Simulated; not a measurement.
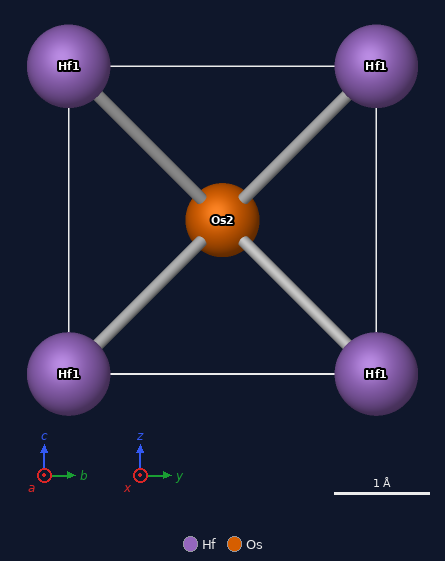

Energy scan for a crystal of HfOs (Pm-3m), in which the ratio of the cell's length along z to its lengths across, counted as 1 for the reference, is changed at fixed volume (a tetragonal or Bain path), with the atoms kept at their fractional coordinates. x, y and z are the Cartesian axes of the input. The picture shows the reference cell. Style: ball-and-stick. Shown: the cell of the calculation, along the a axis.

The calculation used an electronic-structure code, DFT PBEsol, scalar-relativistic, plane waves, PAW. Settings: plane-wave cutoff 420 eV; k-point mesh 16 × 16 × 16; occupations gaussian; smearing width 0.15 eV; no spin polarisation. Energies (free energies at the smearing named) are counted from the cell as listed in its source, which wasn't relaxed.

```
CELL_PARAMETERS angstrom
3.23900 0.00000 0.00000
0.00000 3.23900 0.00000
0.00000 0.00000 3.23900
ATOMIC_POSITIONS crystal
Hf 0.00000 0.00000 0.00000
Os 0.50000 0.50000 0.50000
```

Q: Give the energy at each point (the relative ratio: 0.650, 0.707, 0.780, 0.850, 0.920, 0.960, 1.000, 1.050, 1.100, 1.200, 1.300, 1.414, 1.500).

A:
```tsv
axial ratio over its reference value	E − E(ref) (meV/atom)
0.650	1088
0.707	820
0.780	564
0.850	273
0.920	73
0.960	17
1.000	0
1.050	23
1.100	78
1.200	224
1.300	381
1.414	558
1.500	673
```

The lowest computed point lies at the relative ratio 1.00 (0 meV/atom). The end points stand at 1088 meV/atom (0.65) and 673 meV/atom (1.50). The unrelaxed reference is under a pressure of −3.2 GPa. The distortion takes the space group from Pm-3m to P4/mmm. At the relative ratio 1.50 the cell of the drawing goes a 3.239 → 2.830 Å, b 3.239 → 2.830 Å, c 3.239 → 4.244 Å.

Time and hardware: 13 of the runs behind this (PBEsol single point; inputs of 2 atoms) needed 7.7 to 25 s of wall time each (median 18 s), on one thread of Arm Neoverse V1 or Arm Neoverse V2. Launch command: `dft run input.yaml --threads 1 --pin off --max-ram 2560MiB --backend cpu --events-out ev --progress --plain --runs-dir out`. The hosts were shared with other jobs. The program was a development build.
